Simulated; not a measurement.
**WO2: further runs on the relaxed cell**

Aim: for WO2, compare with the cell as listed.

Computed with an electronic-structure code (DFT PBE+U, scalar-relativistic, plane waves, PAW, unless a step's input says otherwise).

### Step 1. The structure to begin with

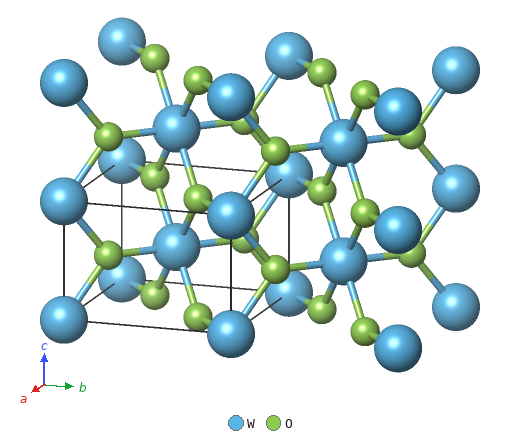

Start, viewed slightly off an axis; tungsten blue, oxygen green. 1×2×2 cells are drawn. Atoms on the faces are drawn again on the opposite ones.

Structure file:

```xyz
6
Lattice="4.7235 0.0000 0.0000 0.0000 4.7235 0.0000 0.0000 0.0000 3.2650" Properties=species:S:1:pos:R:3 pbc="T T T"
W     0.0000    0.0000    0.0000
W     2.3617    2.3617    1.6325
O     1.4272    1.4272    0.0000
O     0.9346    3.7889    1.6325
O     3.2963    3.2963    0.0000
O     3.7889    0.9346    1.6325
```

This cell was relaxed beforehand with the same method: volume 12.14 Å³/atom, gap on the mesh 0.62 eV, site moments up to 1.0 μB.

### Step 2. Back to the database's cell

Contents of input.yaml:

```yaml
crystal:
  lattice:
    - [4.86, 0.0, 0.0]
    - [0.0, 4.86, 0.0]
    - [0.0, 0.0, 2.77]
  atoms:
    - { symbol: W, position: [0.0, 0.0, 0.0], spin: 1.14 }
    - { symbol: W, position: [0.5, 0.5, 0.5], spin: 1.14 }
    - { symbol: O, position: [0.3, 0.3, 0.0] }
    - { symbol: O, position: [0.2, 0.8, 0.5] }
    - { symbol: O, position: [0.7, 0.7, 0.0] }
    - { symbol: O, position: [0.8, 0.2, 0.5] }
basis:
  ecutwfc: 420
kpoints:
  mp_grid: { grid: [6, 6, 10] }
hamiltonian:
  xc: pbe
  hubbard: { sites: [{ species: W, l: d, u_eff: 6.2 }] }
scf:
  occupations: { method: gaussian, width: 0.02 }
output:
  forces: true
  stress: true
  eigenvalues: true
  populations: true
  write_density: true
  write_potential: true
  elf: true
  volumetric_format: npy
magnetization:
  spin_polarized: true
```

Started as:

```console
$ dft run input.yaml --threads 1 --pin off --max-ram 2560MiB --backend cpu --events-out ev --progress --plain --runs-dir out
```

The program printed, shortened:

```text
[...]
SCF converged after 2 iterations
Magnetization: 4.0000 μB (28.0000 up, 24.0000 down)
Absolute magnetization: 4.1042 μB (∫|ρ↑−ρ↓|, with the PAW one-centre terms)
Spin contamination: 0.0598 ħ² per cell (⟨S²⟩ above its minimum at these occupations)
Per-site moments (μB) at R_I (Å): [(0.9274437853818488, 0.8049346418537656), (0.9274437853818486, 0.8049346418537656), (0.018691638623244567, 0.8049346418537657), (0.018691638623244446, 0.8049346418537656), (0.018691638623244734, 0.8049346418537656), (0.018691638623244446, 0.8049346418537656)]
Free energy (F): -23026.904268 eV
[...]
E sigma→0 (E₀):  -23026.904209 eV
Entropy (-TS):   -0.000118 eV (-0.020 meV/atom)
Fermi energy:    14.985451 eV
[...]
--- Forces (eV/Å), atoms counted from 1 ---
  atom   1  W      0.00000000     0.00000000     0.00000000
  atom   2  W      0.00000000     0.00000000     0.00000000
  atom   3  O     -1.60768147    -1.84195803     0.00000000
  atom   4  O      1.60768147    -1.84195803     0.00000000
  atom   5  O      1.60768147     1.84195803     0.00000000
  atom   6  O     -1.60768147     1.84195803     0.00000000
[...]
--- Stress (GPa, compression-positive) ---
       22.213323       0.000000       0.000000
        0.000000      26.447711       0.000000
        0.000000       0.000000      73.380084
  P = ⅓ Tr σ = 40.6804 GPa (406.804 kbar)
--- Band table (eV; the first three rows and the last of 192) ---
[...]
Occupation matrices written to <dir>
--- Löwdin populations: 6 sites ---
  site symbol       q [e]    m [muB]
     0      W     12.4238     1.9552
     1      W     12.4238     1.9552
     2      O      6.7264     0.0075
     3      O      6.7264     0.0075
     4      O      6.7264     0.0075
     5      O      6.7264     0.0075
  spilling = 0.004746 (of n_electrons = 52.000000)
```

Wall time 6.3 min (1 thread of Intel Xeon Platinum 8488C (Sapphire Rapids), shared host); peak memory 1.8 GiB.

Site by site:

| atom | moment in the atom's sphere (μB) | Löwdin electrons |
| --- | --- | --- |
| W1 | 0.93 | 12.42 |
| W2 | 0.93 | 12.42 |
| O3 | 0.02 | 6.73 |
| O4 | 0.02 | 6.73 |
| O5 | 0.02 | 6.73 |
| O6 | 0.02 | 6.73 |

The Löwdin counts miss 0.25 of the 52 electrons, which the atomic orbitals do not span, so they are no charges.

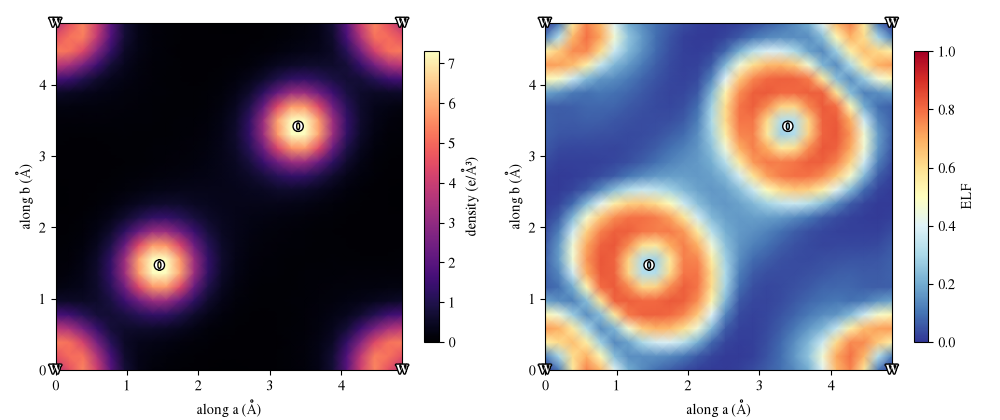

Density (left) and ELF (right) in a lattice plane of the grid's cell (edges 4.86 and 4.86 Å, at 0.000 of the third edge), which holds W and O. Only atoms in the plane are labelled. Both are smooth fields of the valence electrons: close to the nuclei they are not physical.

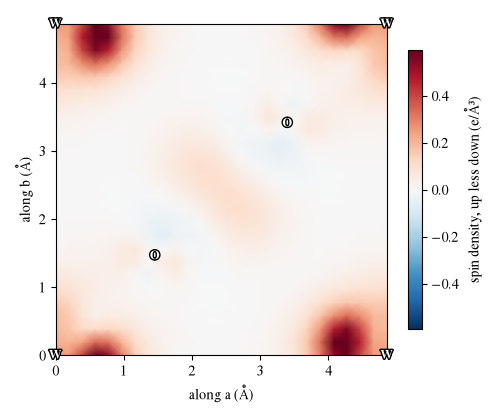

Spin density in a lattice plane of the grid's cell (edges 4.86 and 4.86 Å, at 0.000 of the third edge), which holds W and O.

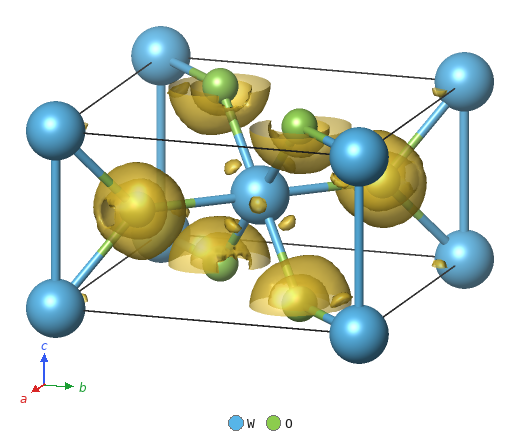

Surface of ELF = 0.78, drawn in one cell.

The highest ELF values outside the cores: 0.84 beside O, off the lines to its neighbours, 0.6 Å from O.

### Step 3. The listed cell with its atoms relaxed

input.yaml: that of step 2 with these lines changed.

```diff
@@ -26,7 +26,7 @@
   populations: true
-  write_density: true
-  write_potential: true
-  elf: true
-  volumetric_format: npy
 magnetization:
   spin_polarized: true
+relax:
+  adjacent_minimum: "off"
+  f_tol: 0.01
+  max_steps: 40
```

Started as:

```console
$ dft run input.yaml --threads 1 --pin off --max-ram 2560MiB --backend cpu --events-out ev --progress --plain --runs-dir out
```

The program printed:

```text
Warning: output.stress: scf.convergence.dr2_threshold = 1e-7 eV (the SCF's general default) is looser than the 6e-10 eV advised for a printed stress (1e-10 eV for each atom of the cell: 6). What an SCF threshold leaves in a stress goes as its square root, and in the free energy as the threshold itself, and one threshold admits the most on a small cell: of the crystals measured, under no hybrid functional and no lock of the moments, on runs that ended without the residual-converged pass, on stresses that held no estimate of that error, the worst erred by over 100 MPa in a component at 1e-7 eV an atom and by under 5 at 1e-10. Every solve of this run answers to scf.convergence.dr2_threshold, and the tensor of one is reported: a single SCF on the reported geometry and on this run's grids (its basis.xc_grid and basis.ecutrho_ratio typed), with scf.convergence.dr2_threshold at 6e-10 eV or tighter, prints it and tightens no other solve. Else set scf.convergence.dr2_threshold to 6e-10 eV or tighter. The threshold is an SCF's pass mark: one that does not reach it within its budget of iterations ends unconverged, or closes short of it on a stop that the run arms, and scf.convergence.dr2_threshold's page says what that costs each kind of run
Warning: RAYON_NUM_THREADS=1 ignored (pool sized by the plan → 1); use --threads N
W: projections on atomic orbitals take those of the free atom [Kr 4d10 4f14] 5s2 5p6 5d4 6s2, of charge +0.00 (hamiltonian.pseudopotentials.projection_atoms); the dataset's partial waves leave at most 6.5e-5 of an orbital's norm unspanned inside its sphere
O: projections on atomic orbitals take those of the free atom [He] 2s2 2p4, of charge +0.00 (hamiltonian.pseudopotentials.projection_atoms); the dataset's partial waves leave at most 1.9e-8 of an orbital's norm unspanned inside its sphere
Engine: dft, x86_64-unknown-linux-gnu
Pseudopotentials: kind: paw
Pseudopotential: W, paw, valence charge 14, recommended cutoff 420 eV (normal), W.paw
Pseudopotential: O, paw, valence charge 6, recommended cutoff 420 eV (normal), O.paw
Functional definition: PBE
  parameter kappa = 0.804
  parameter beta = 0.06672455060314922
  exchange = pbe_x(kappa = kappa, mu = beta*pi^2/3)
  correlation = pbe_c(beta = beta)
Crystal: 6 atoms, lattice volume = 65.426 Å³
Basis set: ecut = 420 eV, 1293 PW (Γ), exchange–correlation on 72×72×40 points (8 copies of the dense FFT grid, shifted against one another)
Bands: 34, of which v1, the nominal top of the filled ones, is band 26 counted from 1 (25 counted from 0)
Symmetry: 16 space group operations
Space group: P42/mnm (ITA 136), of the structure as read, at distance tolerance 4.0e-5 Å
Magnetic group: BNS 136.495 (UNI 1155), of the structure as read, at distance tolerance 4.0e-5 Å
k-points: 60 of 360
Non-local potential: W, projectors of the file, l = 0: 3, l = 1: 2, l = 2: 2, l = 3: 1
Non-local potential: O, projectors of the file, l = 0: 2, l = 1: 2, l = 2: 1
PAW form: soft (Blöchl's): semilocal exchange-correlation on the pseudo side does not see the compensation charge
PAW one-centre angular grid: W, 590 points (default); XC on 64 Gauss nodes
PAW one-centre angular grid: O, 110 points (default); XC on 64 Gauss nodes
Initial density: superposition of atomic densities (chi_scale 0.1, normalization cell, long waves kept (reshape's long-wave potential 0.00 eV rms))
Starting moments: Σ|m| = 2.28 μB on 2 of 6 sites
Initial wavefunctions: pseudopotential atomic-orbital guess
Functional: x = pbe(κ = 0.804, μ = 0.2195149727645171), c = pbe(β = 0.06672455060314922)
SCF iter   1: F=—  HF=-23027.583089 eV  |F-HF|=—  |Δ(HF+E_count)|=         —  Δρ=7.52e-2 (↑6.41e-2 ↓7.52e-2)  dr2=1.20e1  dr2_m=1.41e-1  M=2.633 μB ∫|m|=2.767 μB  β_m=1.00  ethr=3.10e-3  ⟨swp⟩=6.0  Hψ=17251  notcnv=0
preconditioner: auto → Kerker (q_TF=auto, 2.626 Å⁻¹)  [metal: Δε(μ)=0.010 eV  Ē_g=14.041 eV  σ=0.020 eV  W_gap=0.27  n_scr=22 (ndim 8)  ℏωp=27.5 eV  f_vac=0.000  D(μ)=3.57/eV (n_scr^D=38)]
spin=Collinear: Kerker preconditioning applied to the charge; magnetization (m = ρ↑ − ρ↓) channel mixes plain (no charge-response kernel on spin).
SCF iter   2: F=—  HF=-23025.981145 eV  |F-HF|=—  |Δ(HF+E_count)|=    1.60e0  Δρ=3.75e-2 (↑3.35e-2 ↓3.75e-2)  dr2=3.13e0  dr2_m=3.82e-2  M=2.969 μB ∫|m|=3.150 μB  β_m=1.00  ethr=3.10e-3  ⟨swp⟩=2.1  Hψ=7710  notcnv=0  defer=294
SCF iter   3: F=—  HF=-23025.825452 eV  |F-HF|=—  |Δ(HF+E_count)|=   1.56e-1  Δρ=1.94e-2 (↑1.94e-2 ↓1.75e-2)  dr2=3.28e-1  dr2_m=1.90e-2  M=3.200 μB ∫|m|=3.438 μB  β_m=1.00  ethr=3.10e-3  ⟨swp⟩=2.2  Hψ=7084  notcnv=0  defer=288
SCF iter   4: F=—  HF=-23026.164971 eV  |F-HF|=—  |Δ(HF+E_count)|=   3.40e-1  Δρ=5.84e-3 (↑5.29e-3 ↓5.84e-3)  dr2=7.66e-2  dr2_m=3.05e-3  M=3.299 μB ∫|m|=3.566 μB  β_m=1.00  ethr=6.30e-4  ⟨swp⟩=3.0  Hψ=7600  notcnv=0  defer=277
SCF iter   5: F=—  HF=-23026.359058 eV  |F-HF|=—  |Δ(HF+E_count)|=   1.94e-1  Δρ=4.35e-3 (↑4.35e-3 ↓3.36e-3)  dr2=1.82e-2  dr2_m=3.85e-3  M=3.456 μB ∫|m|=3.711 μB  β_m=1.00  ethr=1.47e-4  ⟨swp⟩=2.1  Hψ=6552  notcnv=0  defer=277
SCF iter   6: F=—  HF=-23026.494684 eV  |F-HF|=—  |Δ(HF+E_count)|=   1.36e-1  Δρ=3.18e-3 (↑2.97e-3 ↓3.18e-3)  dr2=3.97e-3  dr2_m=3.88e-3  M=3.630 μB ∫|m|=3.854 μB  β_m=1.00  ethr=3.50e-5  ⟨swp⟩=2.8  Hψ=7550  notcnv=0  defer=277
SCF iter   7: F=—  HF=-23026.592610 eV  |F-HF|=—  |Δ(HF+E_count)|=   9.79e-2  Δρ=3.20e-3 (↑2.57e-3 ↓3.20e-3)  dr2=3.34e-3  dr2_m=3.84e-3  M=3.788 μB ∫|m|=4.002 μB  β_m=0.30  ethr=7.64e-6  ⟨swp⟩=2.1  Hψ=7461  notcnv=0  defer=275
Mixer restart at iter 7: flushing history
spin-set hold released at iteration 7 (site moments contracting): the magnetisation degrees of freedom join the quasi-Newton model from the next iteration; the mixer history was flushed
SCF iter   8: F=—  HF=-23026.667768 eV  |F-HF|=—  |Δ(HF+E_count)|=   7.52e-2  Δρ=4.60e-3 (↑3.67e-3 ↓4.60e-3)  dr2=5.46e-3  dr2_m=8.35e-3  M=3.913 μB ∫|m|=4.117 μB  β_m=0.56  ethr=6.42e-6  ⟨swp⟩=1.9  Hψ=5250  notcnv=0  defer=274
SCF iter   9: F=—  HF=-23026.829675 eV  |F-HF|=—  |Δ(HF+E_count)|=   1.62e-1  Δρ=2.82e-3 (↑2.82e-3 ↓2.07e-3)  dr2=1.99e-3  dr2_m=2.84e-3  M=4.000 μB ∫|m|=4.302 μB  β_m=0.70  ethr=6.42e-6  ⟨swp⟩=3.0  Hψ=8501  notcnv=0  defer=271
Mixer restart at iter 9: flushing history
SCF iter  10: F=—  HF=-23025.176026 eV  |F-HF|=—  |Δ(HF+E_count)|=         —  Δρ=5.63e-3 (↑5.63e-3 ↓1.19e-3)  dr2=6.93e-3  dr2_m=5.63e-3  M=4.000 μB ∫|m|=4.353 μB  β_m=1.00  ethr=3.83e-6  ⟨swp⟩=3.0  Hψ=9897  notcnv=0  defer=260
Mixer restart at iter 10: flushing history
SCF iter  11: F=—  HF=-23026.823775 eV  |F-HF|=—  |Δ(HF+E_count)|=    1.65e0  Δρ=2.20e-3 (↑2.20e-3 ↓5.45e-4)  dr2=1.94e-3  dr2_m=7.07e-4  M=4.000 μB ∫|m|=4.338 μB  β_m=0.70  ethr=9.62e-5  ⟨swp⟩=2.6  Hψ=6619  notcnv=0  defer=260
SCF iter  12: F=—  HF=-23026.831771 eV  |F-HF|=—  |Δ(HF+E_count)|=   8.00e-3  Δρ=1.66e-3 (↑1.66e-3 ↓4.42e-4)  dr2=9.76e-4  dr2_m=4.20e-4  M=4.000 μB ∫|m|=4.347 μB  β_m=0.85  ethr=3.73e-6  ⟨swp⟩=2.1  Hψ=6680  notcnv=0  defer=261
SCF iter  13: F=—  HF=-23026.836692 eV  |F-HF|=—  |Δ(HF+E_count)|=   4.92e-3  Δρ=1.34e-3 (↑1.34e-3 ↓2.57e-4)  dr2=5.78e-4  dr2_m=2.73e-4  M=4.000 μB ∫|m|=4.357 μB  β_m=0.33  ethr=1.88e-6  ⟨swp⟩=2.0  Hψ=6697  notcnv=0  defer=261
SCF iter  14: F=—  HF=-23026.840070 eV  |F-HF|=—  |Δ(HF+E_count)|=   3.38e-3  Δρ=1.07e-3 (↑1.07e-3 ↓2.46e-4)  dr2=4.12e-4  dr2_m=1.74e-4  M=4.000 μB ∫|m|=4.368 μB  β_m=0.65  ethr=1.11e-6  ⟨swp⟩=2.2  Hψ=6431  notcnv=0  defer=261
SCF iter  15: F=—  HF=-23026.841851 eV  |F-HF|=—  |Δ(HF+E_count)|=   1.78e-3  Δρ=5.35e-4 (↑5.35e-4 ↓1.01e-4)  dr2=6.90e-5  dr2_m=4.62e-5  M=4.000 μB ∫|m|=4.396 μB  β_m=0.78  ethr=7.92e-7  ⟨swp⟩=2.5  Hψ=7940  notcnv=0  defer=260
SCF iter  16: F=—  HF=-23029.385273 eV  |F-HF|=—  |Δ(HF+E_count)|=         —  Δρ=3.52e-2 (↑3.52e-2 ↓2.76e-3)  dr2=3.70e-1  dr2_m=2.01e-1  M=4.000 μB ∫|m|=4.081 μB  β_m=1.00  ethr=1.33e-7  ⟨swp⟩=2.1  Hψ=6813  notcnv=0  defer=259
Mixer restart at iter 16: flushing history
SCF iter  17: F=—  HF=-23026.655903 eV  |F-HF|=—  |Δ(HF+E_count)|=    2.73e0  Δρ=4.04e-3 (↑3.77e-3 ↓4.04e-3)  dr2=2.35e-2  dr2_m=1.37e-3  M=4.000 μB ∫|m|=4.059 μB  β_m=0.78  ethr=9.62e-5  ⟨swp⟩=3.8  Hψ=9557  notcnv=0  defer=259
SCF iter  18: F=—  HF=-23026.653852 eV  |F-HF|=—  |Δ(HF+E_count)|=   2.05e-3  Δρ=1.75e-3 (↑1.75e-3 ↓1.15e-3)  dr2=4.88e-3  dr2_m=1.77e-4  M=4.000 μB ∫|m|=4.059 μB  β_m=0.89  ethr=4.51e-5  ⟨swp⟩=2.5  Hψ=7140  notcnv=0  defer=301
SCF iter  19: F=—  HF=-23026.654184 eV  |F-HF|=—  |Δ(HF+E_count)|=         —  Δρ=1.09e-3 (↑9.77e-4 ↓1.09e-3)  dr2=1.94e-3  dr2_m=3.31e-5  M=4.000 μB ∫|m|=4.060 μB  ethr=9.38e-6  ⟨swp⟩=2.0  Hψ=6425  notcnv=0  defer=301
Mixer restart at iter 19: flushing history
SCF iter  20: F=—  HF=-23026.842202 eV  |F-HF|=—  |Δ(HF+E_count)|=         —  Δρ=2.06e-4 (↑2.06e-4 ↓5.05e-5)  dr2=9.52e-6  dr2_m=7.42e-6  M=4.000 μB ∫|m|=4.393 μB  β_m=0.89  ethr=1.33e-7  ⟨swp⟩=4.9  Hψ=8863  notcnv=0  defer=254
SCF iter  21: F=—  HF=-23026.842239 eV  |F-HF|=—  |Δ(HF+E_count)|=   3.74e-5  Δρ=7.76e-5 (↑7.76e-5 ↓1.99e-5)  dr2=2.27e-6  dr2_m=8.82e-7  M=4.000 μB ∫|m|=4.393 μB  β_m=0.95  ethr=1.83e-8  ⟨swp⟩=2.4  Hψ=7682  notcnv=0  defer=254
SCF iter  22: F=—  HF=-23026.842249 eV  |F-HF|=—  |Δ(HF+E_count)|=         —  Δρ=3.42e-5 (↑3.42e-5 ↓1.22e-5)  dr2=4.05e-7  dr2_m=1.80e-7  M=4.000 μB ∫|m|=4.392 μB  β_m=1.00  ethr=4.36e-9  ⟨swp⟩=2.1  Hψ=6572  notcnv=0  defer=254
Mixer restart at iter 22: flushing history
SCF iter  23: F=—  HF=-23025.400402 eV  |F-HF|=—  |Δ(HF+E_count)|=         —  Δρ=1.03e-2 (↑1.03e-2 ↓3.60e-6)  dr2=4.03e-2  dr2_m=1.60e-2  M=4.000 μB ∫|m|=4.582 μB  ethr=9.62e-5  ⟨swp⟩=2.5  Hψ=6807  notcnv=0  defer=260
Mixer restart at iter 23: flushing history
SCF iter  24: F=—  HF=-23026.842247 eV  |F-HF|=—  |Δ(HF+E_count)|=         —  Δρ=2.44e-5 (↑2.44e-5 ↓1.23e-5)  dr2=3.36e-7  dr2_m=6.94e-8  M=4.000 μB ∫|m|=4.393 μB  β_m=0.95  ethr=7.78e-10  ⟨swp⟩=4.4  Hψ=12305  notcnv=0  defer=253
SCF iter  25: F=—  HF=-23026.842247 eV  |F-HF|=—  |Δ(HF+E_count)|=   5.86e-7  Δρ=1.52e-5 (↑1.52e-5 ↓6.69e-6)  dr2=2.01e-7  dr2_m=1.77e-8  M=4.000 μB ∫|m|=4.392 μB  β_m=0.97  ethr=6.47e-10  ⟨swp⟩=2.1  Hψ=7241  notcnv=0  defer=253
SCF iter  26: F=-23026.842247 eV  HF=-23026.842247 eV  |F-HF|=2.54e-8  |Δ(HF+E_count)|=   9.64e-8  Δρ=7.09e-6 (↑6.30e-6 ↓7.09e-6)  dr2=5.74e-8  dr2_m=3.91e-9  M=4.000 μB ∫|m|=4.392 μB  ethr=3.87e-10  ⟨swp⟩=7.4  Hψ=15055  notcnv=0
SCF 1 converged in 26 iterations: F = -23026.842247 eV  dr2 = 5.74e-8
relax step   1: F+E_penalty+E_count = -23026.84224722 eV  Δ(F+E_penalty+E_count) = +0.000e0 eV  max|allowed force component| = 1.875e0 eV/Å  Δτ_max = 0.0000 Å  (26 SCF iters, dr2 threshold 2.50e-6 eV, accepted)
[... 15 lines left out ...]
relax step   2: F+E_penalty+E_count = -23027.22504841 eV  Δ(F+E_penalty+E_count) = -3.828e-1 eV  max|allowed force component| = 3.872e-1 eV/Å  Δτ_max = 0.0596 Å  (7 SCF iters, dr2 threshold 1.00e-4 eV, accepted)
[... 9 lines left out ...]
relax step   3: F+E_penalty+E_count = -23027.24160094 eV  Δ(F+E_penalty+E_count) = -1.655e-2 eV  max|allowed force component| = 7.013e-3 eV/Å  Δτ_max = 0.0155 Å  (5 SCF iters, dr2 threshold 9.37e-6 eV, accepted)
[... 8 lines left out ...]
relax step   4: F+E_penalty+E_count = -23027.24160181 eV  Δ(F+E_penalty+E_count) = -8.703e-7 eV  max|allowed force component| = 7.758e-3 eV/Å  Δτ_max = 0.0000 Å  (4 SCF iters, accepted)
SCF converged after 4 iterations
Magnetization: 4.0000 μB (28.0000 up, 24.0000 down)
Absolute magnetization: 4.4149 μB (∫|ρ↑−ρ↓|, with the PAW one-centre terms)
Spin contamination: 0.1311 ħ² per cell (⟨S²⟩ above its minimum at these occupations)
Per-site moments (μB) at R_I (Å): [(0.9992942212809737, 0.8195520440161785), (0.9992942212809744, 0.8195520440161788), (-0.030892027292840688, 0.8195520440161789), (-0.030892027292840827, 0.8195520440161788), (-0.03089202729284103, 0.8195520440161785), (-0.03089202729284062, 0.8195520440161788)]
Free energy (F): -23027.241602 eV
Harris-Foulkes:  -23027.241602 eV  (|F-HF|=7.36e-9)
Internal energy: -23027.241055 eV  (E = F + TS)
E sigma→0 (E₀):  -23027.241328 eV
Entropy (-TS):   -0.000547 eV (-0.091 meV/atom)
Fermi energy:    14.876796 eV
--- Per-component energies (eV) ---
  E_band       = -322.448110
  E_kinetic    = 1617.237317
  E_local      = -3099.887977  (includes V_loc(G=0)·N_el)
  E_nonlocal   = 194.951110
  E_hartree    = 1110.798238
  E_xc         = -830.258792
  E_vxc        = -855.811748  (∫ρ·V_xc dr)
  E_hubbard    = 10.344991  (on-site DFT+U / exact-exchange correction)
  E_vhub       = -4.229316  (the Hubbard potential's part of the band-sum identity)
  E_paw        = -17760.435137  (= ΣΔE_a)
  E_vpaw       = -396.317313  (= ΣTr[D̂ρ^β])
  E_aug_tail   = 0.009801  (compensation charges beyond the density's cutoff)
  E_ewald      = -4270.000606
  E_smearing   = -0.000547  (= −TS)
  E_closure    = 0.000000  (closes the sum)
  Σ components = -23027.241602   (vs F -23027.241602, Δ=0.00e0)
--- Forces (eV/Å), atoms counted from 1 ---
  atom   1  W      0.00000000    -0.00000000     0.00000000
  atom   2  W      0.00000000     0.00000000     0.00000000
  atom   3  O      0.00775831     0.00775831     0.00000000
  atom   4  O     -0.00775831     0.00775831     0.00000000
  atom   5  O     -0.00775831    -0.00775831     0.00000000
  atom   6  O      0.00775831    -0.00775831     0.00000000
  max |Σ_I F_I| component: 1.73e-18 eV/Å
--- Stress (GPa, compression-positive) ---
       22.220847       0.000000       0.000000
        0.000000      22.220847       0.000000
        0.000000       0.000000      50.103112
  P = ⅓ Tr σ = 31.5149 GPa (315.149 kbar)
--- Band table (eV; the first three rows and the last of 120) ---
  k-point 0 ↑: bands = ["-61.1397", "-61.1386", "-25.7179", "-25.7179", "-25.5462", "-25.5462", "-25.2326", "-25.2085", "-6.5626", "-5.2734", "-4.3864", "-4.3864", "4.1344", "5.1190", "5.8475", "8.3204", "8.3204", "9.1668", "9.1668", "10.5884", "10.6243", "10.6885", "11.2023", "11.2023", "11.4980", "11.6817", "12.4965", "12.4965", "13.3090", "17.6557", "18.2750", "18.5375", "20.8577", "20.8577"]
[... 3 lines left out ...]
Occupation matrices written to <dir>
--- Relaxed structure (4 steps of the walk, 4 accepted, 0 SCFs on fresh bases) ---
  F+E_penalty+E_count = -23027.24160181 eV   max|allowed force component| = 7.758e-3 eV/Å
  atoms:
    - { symbol: W, position: [1.1897966227550173e-19, -2.3795932455100173e-19, 0.0] }
    - { symbol: W, position: [0.5, 0.5, 0.5] }
    - { symbol: O, position: [0.28906886537430393, 0.28906886537430393, 0.0] }
    - { symbol: O, position: [0.2109311346256961, 0.789068865374304, 0.5] }
    - { symbol: O, position: [0.7109311346256961, 0.7109311346256961, 0.0] }
    - { symbol: O, position: [0.789068865374304, 0.2109311346256961, 0.5] }
--- Löwdin populations: 6 sites ---
  site symbol       q [e]    m [muB]
     0      W     12.4634     2.0819
     1      W     12.4634     2.0819
     2      O      6.7083    -0.0564
     3      O      6.7083    -0.0564
     4      O      6.7083    -0.0564
     5      O      6.7083    -0.0564
  spilling = 0.004614 (of n_electrons = 52.000000)
```

Wall time 77 s (1 thread of Intel Xeon Platinum 8488C (Sapphire Rapids), shared host); peak memory 0.69 GiB.

Relaxation path:

```csv
step,E - E(step 1) (eV/cell),largest force component (eV/Å)
1,0.0000,1.8752
2,-0.3828,0.3872
3,-0.3994,0.0070
4,-0.3994,0.0078
```

Step 1 is the start.

Site by site:

| atom | moment in the atom's sphere (μB) | Löwdin electrons |
| --- | --- | --- |
| W1 | 1.00 | 12.46 |
| W2 | 1.00 | 12.46 |
| O3 | -0.03 | 6.71 |
| O4 | -0.03 | 6.71 |
| O5 | -0.03 | 6.71 |
| O6 | -0.03 | 6.71 |

The Löwdin counts miss 0.24 of the 52 electrons, which the atomic orbitals do not span, so they are no charges.

[end of part 1 of 2]
